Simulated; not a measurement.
Given this structure:

```xyz
4
Lattice="3.1034 0.0000 0.0000 0.0000 5.6741 0.0000 0.0000 0.0000 4.2220" Properties=species:S:1:pos:R:3 pbc="T T T"
Sn    0.0000    1.3159    2.1665
Sn    1.5517    4.3582    0.0555
O     0.0000    5.0570    3.1110
O     1.5517    0.6171    1.0000
```

> What does this file describe?

Formula: SnO. It takes space group Pmn2_1 (No. 31) on a primitive orthorhombic lattice. The cell comprises 2 formula units: 2 Sn, 2 O. Each Sn atom is coordinated by three O in a trigonal pyramidal arrangement at 2.06 to 2.15 Å. O bonds to three Sn at 2.06 to 2.15 Å. The contacts within bonding distance build SnO layers parallel to (010).

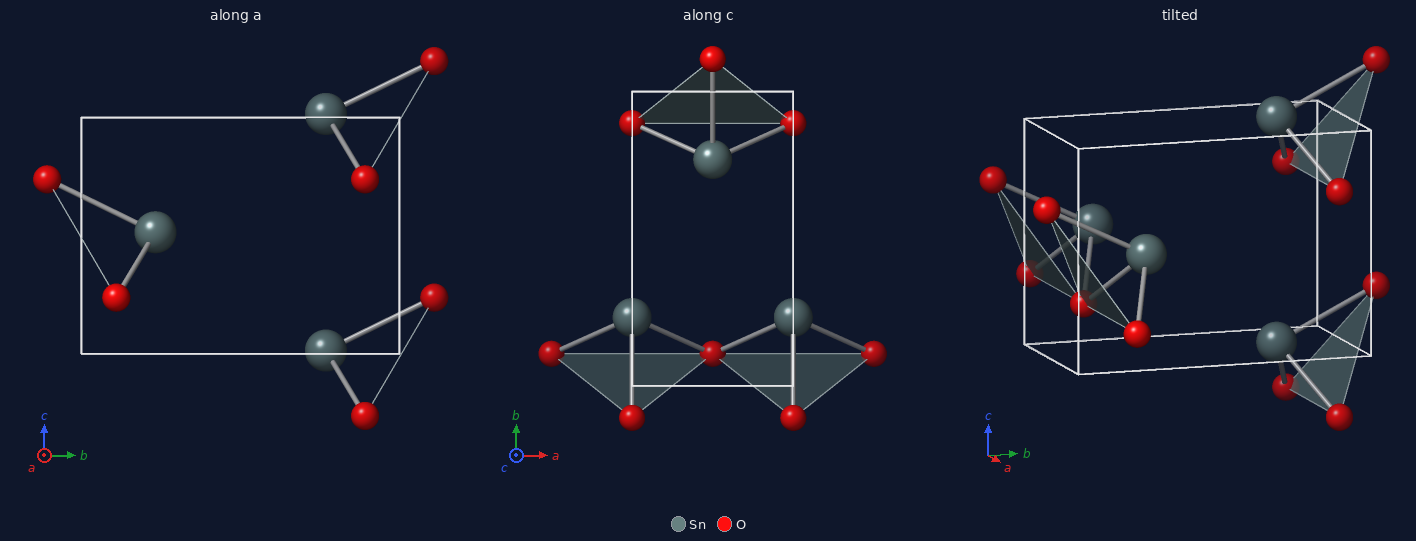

We look at a polyhedral model of the crystal along the a axis, along the c axis and slightly off an axis. The edges of the conventional unit cell are marked. Some neighbours outside the box are added. Colours: tin teal, oxygen red.

The structure was taken from a structure listed in the Materials Project. The cell was then strained or its atoms displaced on purpose. The program was used for an electronic-structure calculation on it.

At this level of theory the run's own cell isn't at rest (compressed, at 5 GPa), so its distances can differ from those at equilibrium, the more so the softer the solid.

The PBEsol single point behind this (4 atoms in its input) took 7.4 s of wall time on one thread of Intel Xeon Platinum 8488C (Sapphire Rapids), with a peak memory of 0.48 GiB. The command was `dft run input.yaml --threads 1 --pin off --max-ram 2560MiB --backend cpu --events-out ev --progress --plain --runs-dir out`. The host was shared, and the program was a development build.
